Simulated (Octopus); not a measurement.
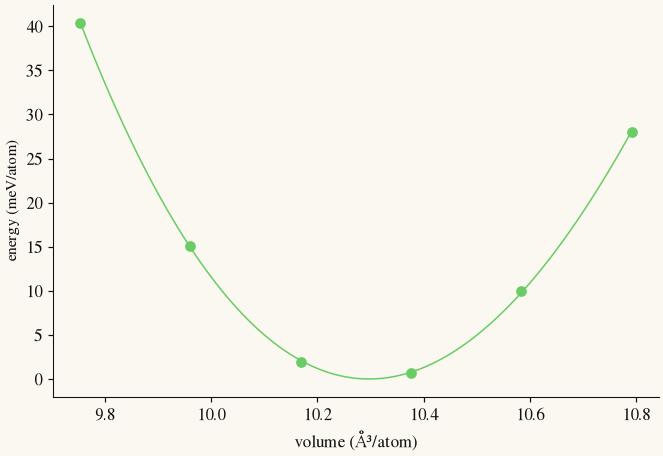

The picture above shows the energy against volume.

How it was computed, with Octopus 16.4: DFT on a real-space grid with pseudopotentials, no spin polarisation; energies at scaled volumes of the given cell, shape and fractions fixed, counted from the fit's minimum, third-order Birch-Murnaghan fit. Level: PBEsol.

For which of these solids was it computed?
A. WC, P-6m2 (No. 187)
B. RbH, Fm-3m (No. 225)
C. ZrC, Fm-3m (No. 225)
D. BeS, F-43m (No. 216)

Answer. A, WC: energy from 0.67 meV/atom to 40.39 meV/atom, V0 10.3 Å³/atom, B0 412 GPa. The others give: ZrC, energy from 0.03 meV/atom to 80.07 meV/atom, V0 12.74 Å³/atom, B0 226 GPa; RbH, energy from 0.11 meV/atom to 11.77 meV/atom, V0 26.11 Å³/atom, B0 14.1 GPa; BeS, energy from 0.44 meV/atom to 18.92 meV/atom, V0 14.14 Å³/atom, B0 100 GPa.

For WC, limits of the calculation: the atomic fractions, and in a volume scan the shape, are frozen while scaling, which makes layered, chain and framework solids too stiff.

Time and hardware: 31 timed runs behind this (PBEsol equation of state; inputs of 2 atoms) needed 2 to 49 min of wall time each (median 6.4 min), on one thread of various AMD EPYC, Arm Neoverse and Intel Xeon processors. The hosts were shared, so the times are rough.
